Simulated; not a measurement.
C6O (slab)

Input

```
crystal:
  lattice:
    - [2.4649373942, 0.0, 0.0]
    - [1.2324826688, 2.1346903355, 0.0]
    - [0.0, 0.0, 25.748660793]
  atoms:
    - { symbol: C, position: [0.1656238015, 0.1656238015, 0.3301142559] }
    - { symbol: C, position: [0.4989565371, 0.4989565371, 0.3301441472] }
    - { symbol: C, position: [0.4979139708, 0.4979139708, 0.4611480831] }
    - { symbol: C, position: [0.8312467065, 0.8312467065, 0.4611779744] }
    - { symbol: C, position: [0.8302041402, 0.8302041402, 0.5921819102] }
    - { symbol: C, position: [0.1635368758, 0.1635368758, 0.5922118015] }
    - { symbol: O, position: [0.1635368758, 0.1635368758, 0.6473603007], spin: 2.0 }
basis:
  ecutwfc: 420
kpoints:
  mp_grid: { grid: [12, 12, 1] }
hamiltonian:
  xc: pbe
  dispersion: d3bj
scf:
  occupations: { method: gaussian, width: 0.05 }
output:
  forces: true
  eigenvalues: true
  populations: true
  write_density: true
  write_potential: true
  elf: true
  volumetric_format: npy
magnetization:
  spin_polarized: true
relax:
  adjacent_minimum: "off"
  f_tol: 0.03
  max_steps: 70
  constraints: [{ sites: [0, 1] }]
efield:
  axis: 3
  dipole_correction: true
  ramp_width: 0.04
```

Run with:

```sh
dft run input.yaml --threads 1 --pin off --max-ram 2560MiB --backend cpu --events-out ev --progress --plain --runs-dir out
```

The fields are those of the relaxed geometry.

The program warned that a starting moment wasn't kept; spin-polarised.

Computed with DFT PBE+D3(BJ), scalar-relativistic, plane waves, PAW.

The density is the valence pseudo-density of a PAW calculation; it isn't the true density close to the nuclei.

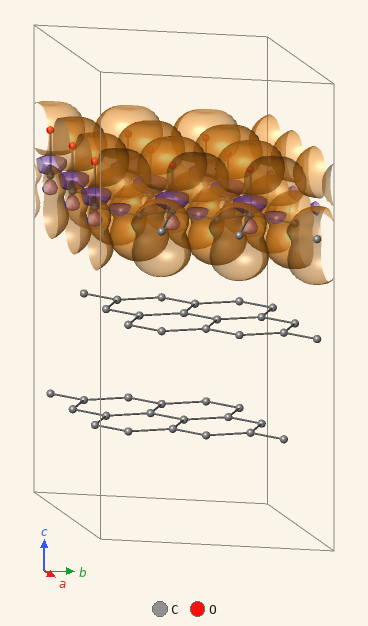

Figure 1. Isosurfaces of the magnetisation density (up minus down) at +0.02 (orange) and −0.02 e/Å³ (purple), seen slightly off an axis. Sticks mark near contacts.

Describe the spin distribution.

Answer. The largest spin moments sit on O: +0.7 μB in one cell of 7 atoms, with smaller moments on C (up to +0.18 μB): with much of the spin spread outside that site. The cell of the calculation (7 atoms) carries 1.3 μB of net spin moment.

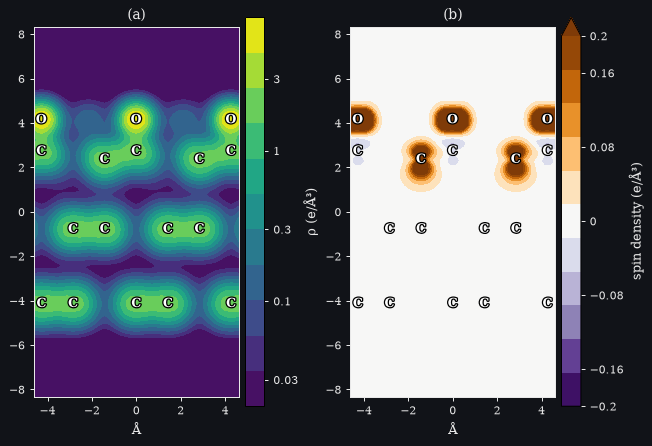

Figure 2. (a) valence electron density; (b) spin density on the (11̄0) plane of the calculation cell, a cut from vacuum to vacuum.

What do the fields say about this system?

Answer.
- The plane passes through C and O nuclei.
- C–O (1.42 Å): ρ at the midpoint is about 2 e/Å³.
- C–C (1.42 Å): the density is about 2 e/Å³ at the midpoint.
- C–C (1.47 Å): ρ is about 1.9 e/Å³ halfway.
- The density dies away to nearly zero in the vacuum.

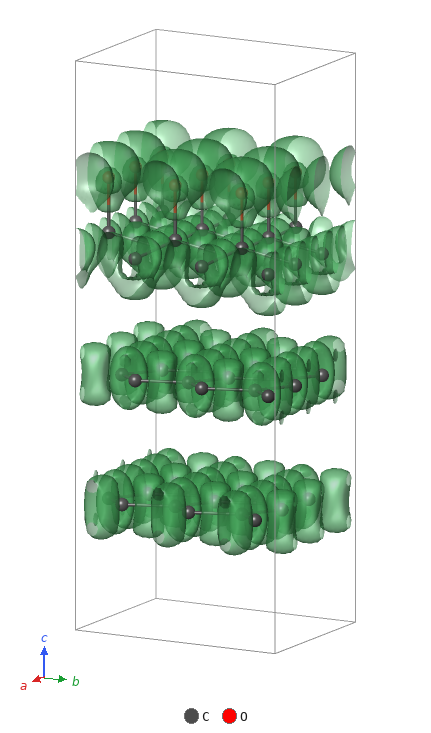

Figure 3. Isosurface of the ELF at 0.7 (green), seen slightly off an axis. Core shells and regions of very low density are left out. Sticks mark near contacts.

Where are the electrons localised?

Answer. The surface consists of six regions between bonded C–C atoms, one region on C in which the atom's valence shell and bonds are merged and one region on O in which the atom's valence shell and bonds are merged, counted in one cell of 7 atoms. Counts are for one cell; the picture repeats the cell along the surface.


C–O (1.42 Å): the ELF peaks at about 0.85 between the atoms. C–C (1.42 Å): the ELF peaks at about 0.95 between the atoms.

Metal or insulator at this level of theory?

Answer. It is gapless in this calculation (a metal or semimetal).

Cost: the PBE+D3(BJ) relaxation behind this (7 atoms in its input) took 7.4 min (wall time) on one thread of Intel Xeon Platinum 8259CL (Skylake/Cascade Lake), with a peak memory of 0.57 GiB. The host was shared, so the time is rough. The program was a development build.
